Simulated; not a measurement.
# Field-gradient calculation of Ta

System: Ta (1 atom in the cell).
Method: DFT, PBE, PAW with the program's default frozen-core files, scalar-relativistic, no spin polarisation.

The structure derives from an entry of the Crystallography Open Database. It belongs to a series of runs on one base structure; here: equal xy, yz and zx shear strains of -3 %, PAW files.

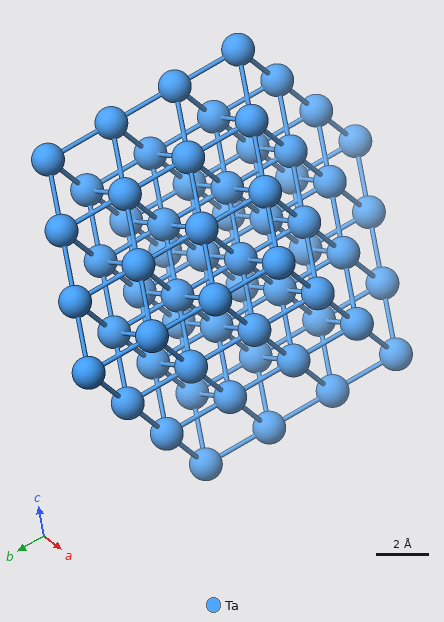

Figure 1. The structure (ball-and-stick view of the cell of the calculation, repeated 3 × 3 × 3, seen at an oblique angle). Near neighbours in the crystal (not all of them lie inside the picture): Ta has 8 Ta at 2.77 to 2.89 Å.

Results in brief

| quantity | value |
| --- | --- |
| outcome | converged |
| space group (tolerance 0.01 Å) | R-3m (166) |
| electrons treated | 13 |
| free energy | −9932.2508 eV |
| Fermi energy | 18.661 eV |
| pressure | 3.50 GPa |
| field gradient V_zz (10²¹ V/m²) | Ta 4.63 |
| largest force (length of the vector) | under 0.001 eV/Å |
| hardware | 1 thread of Intel Xeon (Sapphire Rapids), 64 GiB of memory available, shared host |
| wall time | 9.8 s (CPU time 6.3 s; the host was busy) |
| peak memory | 0.49 GiB |

Notes

Warnings of the run: the field gradients leave out spin–orbit coupling. Spin–orbit coupling is left out, which matters for Ta.

The input
```yaml
crystal:
  lattice:
    - [-1.7008184, 1.65128, 1.65128]
    - [1.65128, -1.7008184, 1.65128]
    - [1.65128, 1.65128, -1.7008184]
  atoms:
    - { symbol: Ta, position: [0.0, 0.0, 0.0] }
kpoints:
  mp_grid: { grid: [17, 17, 17] }
scf:
  occupations: { method: fermi_dirac, width: 0.08 }
hamiltonian:
  xc: pbe
  pseudopotentials: { kind: paw }
output:
  forces: true
  stress: true
  eigenvalues: true
  efg: { contact_densities: true }
  write_density: true
  write_potential: true
  elf: true
  volumetric_format: npy
```

Launched with:
```bash
dft run input.yaml --threads 1 --pin off --max-ram 3072MiB --backend cpu --events-out ev --progress --plain --runs-dir out
```

Log
```
Ta: output.efg is read without spin–orbit coupling, which moves field gradients at and beside such atoms by some per cent and up to a factor of two; PAW files take it under magnetization.noncollinear and magnetization.spin_orbit
Engine: dft, x86_64-unknown-linux-gnu
Pseudopotentials: kind: paw
Pseudopotential: Ta, paw, valence charge 13, recommended cutoff 420 eV (normal), Ta.paw
Functional definition: PBE
  parameter kappa = 0.804
  parameter beta = 0.06672455060314922
  exchange = pbe_x(kappa = kappa, mu = beta*pi^2/3)
  correlation = pbe_c(beta = beta)
Crystal: 1 atoms, lattice volume = 17.998 Å³
Basis set: ecut = 420 eV, 357 PW (Γ), exchange–correlation on 40×40×40 points (8 copies of the dense FFT grid, shifted against one another)
Bands: 11, of which v1, the nominal top of the filled ones, is band 7 counted from 1 (6 counted from 0)
Symmetry: 12 space group operations
Space group: R-3m (ITA 166), of the structure as read, at distance tolerance 2.6e-5 Å
k-points: 489 of 4913
Non-local potential: Ta, projectors of the file, l = 0: 3, l = 1: 2, l = 2: 2, l = 3: 1
PAW form: soft (Blöchl's): semilocal exchange-correlation on the pseudo side does not see the compensation charge
PAW one-centre angular grid: Ta, 590 points (default); XC on 64 Gauss nodes
Initial density: superposition of atomic densities (neutral atoms: chi_scale 0, normalization atom), corrected by the library's trained network
Initial wavefunctions: pseudopotential atomic-orbital guess
Functional: x = pbe(κ = 0.804, μ = 0.2195149727645171), c = pbe(β = 0.06672455060314922)
SCF iter   1: F=—  HF=-9932.251096 eV  |F-HF|=—  |Δ(HF+E_count)|=         —  Δρ=3.11e-3  dr2=9.31e-4  ethr=1.77e-3  ⟨swp⟩=5.2  Hψ=30254  notcnv=0
preconditioner: auto → none  [metal: Δε(μ)=0.005 eV  Ē_g=8.333 eV  σ=0.080 eV  W_gap=0.02  n_scr=0 (ndim 8)  ℏωp=19.6 eV  f_vac=0.000  D(μ)=1.34/eV (n_scr^D=12)]
SCF iter   2: F=—  HF=-9932.250712 eV  |F-HF|=—  |Δ(HF+E_count)|=   3.84e-4  Δρ=1.28e-3  dr2=9.87e-5  ethr=7.16e-6  ⟨swp⟩=2.2  Hψ=10825  notcnv=0
SCF iter   3: F=—  HF=-9932.250771 eV  |F-HF|=—  |Δ(HF+E_count)|=   5.89e-5  Δρ=3.26e-4  dr2=5.31e-6  ethr=7.59e-7  ⟨swp⟩=1.1  Hψ=5503  notcnv=0
iter 4 did not close the SCF: its close was put off for the readings that it lacked (scf_convergence_deferred on its scf_iter line)
SCF iter   4: F=-9932.250776 eV  HF=-9932.250776 eV  |F-HF|=1.02e-8  |Δ(HF+E_count)|=   5.15e-6  Δρ=1.86e-5  dr2=3.17e-8  ethr=4.09e-8  ⟨swp⟩=2.0  Hψ=6551  notcnv=0
iter 5 did not close the SCF: its close was put off for the readings that it lacked (scf_convergence_deferred on its scf_iter line)
SCF iter   5: F=-9932.250776 eV  HF=-9932.250776 eV  |F-HF|=3.82e-11  |Δ(HF+E_count)|=   5.87e-9  Δρ=3.32e-6  dr2=6.87e-10  ethr=2.44e-10  ⟨swp⟩=2.2  Hψ=8549  notcnv=0
SCF iter   6: F=-9932.250776 eV  HF=-9932.250776 eV  |F-HF|=1.82e-12  |Δ(HF+E_count)|=  1.27e-10  Δρ=9.40e-7  dr2=4.24e-11  ethr=5.28e-12  ⟨swp⟩=4.4  Hψ=25293  notcnv=0
SCF 1 converged in 6 iterations: F = -9932.250776 eV  dr2 = 4.24e-11
  greatest PAW one-centre occupation: 0.999 electrons in one spin orbital (limit 2), on the Ta atom at site 0 (counted from 0), in its partial waves of l = 0
SCF converged after 6 iterations
Free energy (F): -9932.250776 eV
Harris-Foulkes:  -9932.250776 eV  (|F-HF|=1.82e-12)
Internal energy: -9932.222503 eV  (E = F + TS)
E sigma→0 (E₀):  -9932.236640 eV
Entropy (-TS):   -0.028273 eV (-28.273 meV/atom)
Fermi energy:    18.661024 eV
--- Per-component energies (eV) ---
  E_band       = -103.059067
  E_kinetic    = 366.296494
  E_local      = -547.912697  (includes V_loc(G=0)·N_el)
  E_nonlocal   = 14.963299
  E_hartree    = 190.441404
  E_xc         = -218.568142
  E_vxc        = -204.194740  (∫ρ·V_xc dr)
  E_paw        = -8396.722192  (= ΣΔE_a)
  E_vpaw       = -113.094279  (= ΣTr[D̂ρ^β])
  E_aug_tail   = 0.000152  (compensation charges beyond the density's cutoff)
  E_ewald      = -1340.720822
  E_smearing   = -0.028273  (= −TS)
  E_closure    = 0.000000  (closes the sum)
  Σ components = -9932.250776   (vs F -9932.250776, Δ=0.00e0)
--- Forces (eV/Å), atoms counted from 1 ---
  atom   1  Ta     0.00000000     0.00000000     0.00000000
  max |Σ_I F_I| component: 3.70e-32 eV/Å
--- Stress (GPa, compression-positive) ---
        3.503358       2.192879       2.192879
        2.192879       3.503358       2.192879
        2.192879       2.192879       3.503358
  P = ⅓ Tr σ = 3.5034 GPa (35.034 kbar)
--- PAW observables at the nuclei: V_zz in 10²¹ V/m², potentials from the cell's mean, atoms counted from 1 ---
  atom   1  Ta V_zz =    +4.627186   η = 0.0000   by run symmetry: allowed
            electrostatic potential = -14501.700510 V   contact ρ = 8154558.610106 e/Å³
--- Band table (eV; the first three rows and the last of 489) ---
  k-point 0: bands = ["-48.4100", "-14.4067", "-14.4067", "-14.2508", "10.7581", "18.9068", "19.5892", "19.5892", "22.7402", "22.7402", "32.7518"]
  k-point 1: bands = ["-48.4055", "-14.4282", "-14.4064", "-14.2915", "10.9181", "19.0137", "19.4840", "19.6452", "22.5188", "22.7182", "32.9354"]
  k-point 2: bands = ["-48.3928", "-14.5092", "-14.4055", "-14.3867", "11.3789", "19.1806", "19.1955", "19.9125", "22.0547", "22.6728", "33.4020"]
  k-point 488: bands = ["-48.2042", "-15.2881", "-15.1288", "-15.1236", "14.8889", "14.9073", "24.7001", "24.9308", "25.6723", "27.0322", "27.6861"]
```

File rho_z.tsv
```
# z_ang	rho[e/angstrom^3]
# format = dft-planar-average/11
# lattice	-1.700818400	1.651280000	1.651280000
# lattice	1.651280000	-1.700818400	1.651280000
# lattice	1.651280000	1.651280000	-1.700818400
# sites	1
# site	73	0.000000000	0.000000000	0.000000000
0.000000	1.212700e0
0.144449	1.196318e0
0.288899	1.139679e0
0.433348	1.030822e0
0.577797	8.733142e-1
0.722246	6.933118e-1
0.866696	5.267786e-1
1.011145	4.011627e-1
1.155594	3.251379e-1
1.300043	2.898835e-1
1.444493	2.804767e-1
1.588942	2.898835e-1
1.733391	3.251379e-1
1.877840	4.011627e-1
2.022290	5.267786e-1
2.166739	6.933118e-1
2.311188	8.733142e-1
2.455637	1.030822e0
2.600087	1.139679e0
2.744536	1.196318e0
```

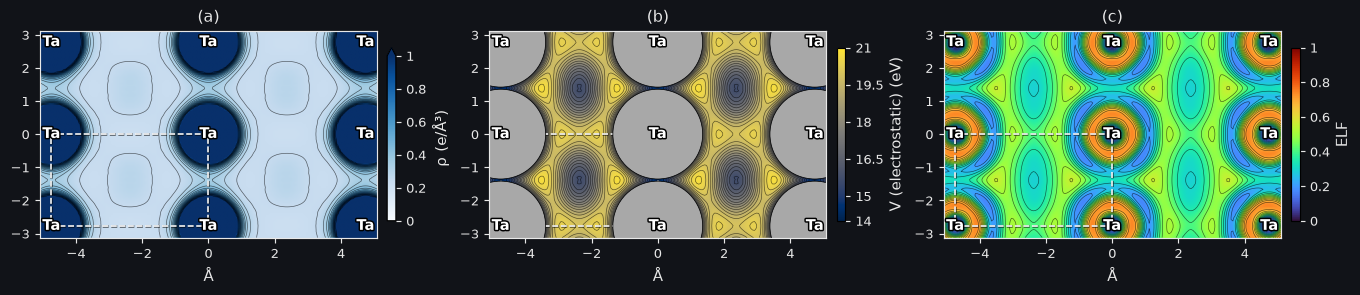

Figure 2. (a) valence charge density (pseudo); (b) electrostatic potential energy of an electron; (c) ELF on the (100) plane of the conventional cell. Grey discs, where drawn, cover atomic cores. The section cuts through Ta sites. Ta–Ta (2.77 Å): the density is about 0.35 e/Å³ at the midpoint; the ELF is about 0.30 at the midpoint; no shared electron pair. Away from the nuclei the density in this plane falls to 0.22 e/Å³ at its lowest. 5. The strong features right at Ta lie inside the PAW spheres (semicore, d or f shells) and say nothing about bonding. Outside the cores the potential energy rises away from the atoms and is highest about 1.8 Å from the nearest atoms; outside the discs it spans about 6 eV, and its zero is arbitrary. The plotted fields are those of the smooth pseudo-waves, so they aren't physical inside the PAW spheres.

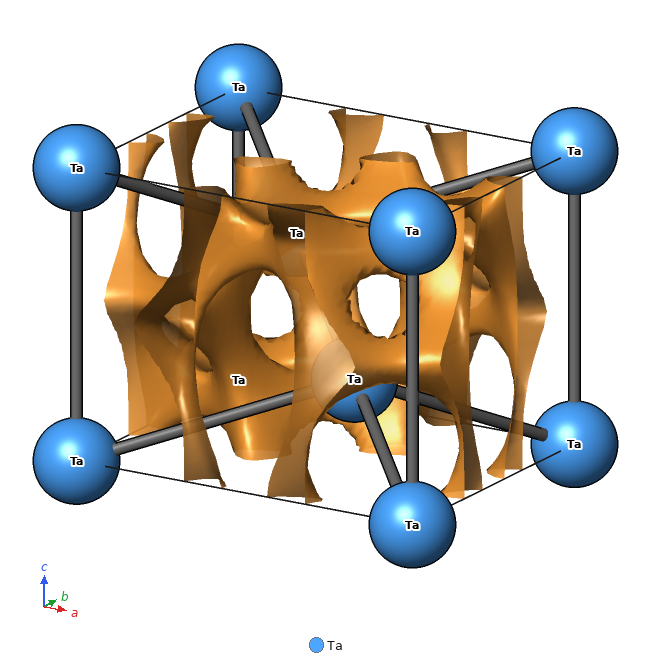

Figure 3. Isosurface of the electron localisation function at 0.45 (orange), seen slightly off an axis. Core shells and regions of very low density are left out. Sticks mark near contacts. The outline is the cell set on symmetry axes. The ELF exceeds this value in one network that runs through the whole crystal, counted in one cell of 3 atoms.  Values along some short contacts: Ta–Ta (2.77 Å): the ELF is about 0.30 at the midpoint; no localised pair between them. Ta–Ta (2.89 Å): the ELF is about 0.30 at the midpoint (no localised pair between them).
